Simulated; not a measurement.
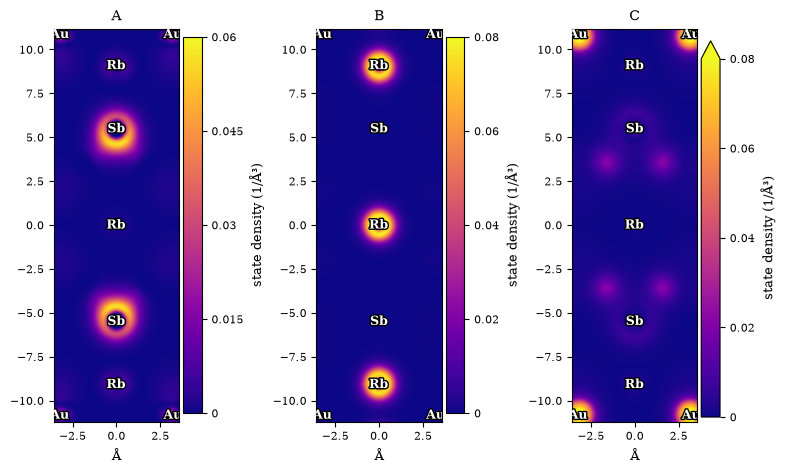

Rb3Sb2Au3: densities of the states in three energy windows, on the (010) plane of the conventional cell.

Space group R-3m; not relaxed (largest force 0.8 eV/Å); the calculation finds a residual pressure of about 3 GPa at this fixed cell. Spin-orbit coupling, left out here, splits and shifts the levels of such heavy elements, by tenths of an eV up to several eV.

Level of theory: DFT PBE, scalar-relativistic, plane waves, PAW.

Core electrons are frozen (PAW), so the fields are smoothed inside the atomic spheres.

**The windows, about the valence-band maximum, are −11.8 to −11.0 eV, −9.8 to −8.3 eV and −5.1 to 0.0 eV. Which panel shows which?**

Panel A: −9.8 to −8.3 eV, a separate group of bands, mainly Sb 5s (65 %), Au 6s (10 %) and Au 5d (10 %).
Panel B: −11.8 to −11.0 eV, a separate group of bands, mainly Rb 4p (over 95 %).
Panel C: −5.1 to 0.0 eV, the whole upper valence band, mainly Au 5d (70 %) and Sb 5p (20 %).
The characters are Löwdin shares on a minimal set of atomic orbitals.

Time and hardware: of two timed runs behind this (inputs of 8 atoms), the shorter took 27 s of wall time and the longer 60 s, on 2 threads of Arm Neoverse V1. Launch command: `dft run input.yaml --threads 2 --pin off --max-ram 4096MiB --backend cpu --events-out ev --progress --plain --runs-dir out`. The hosts were shared, and the program was a development build.
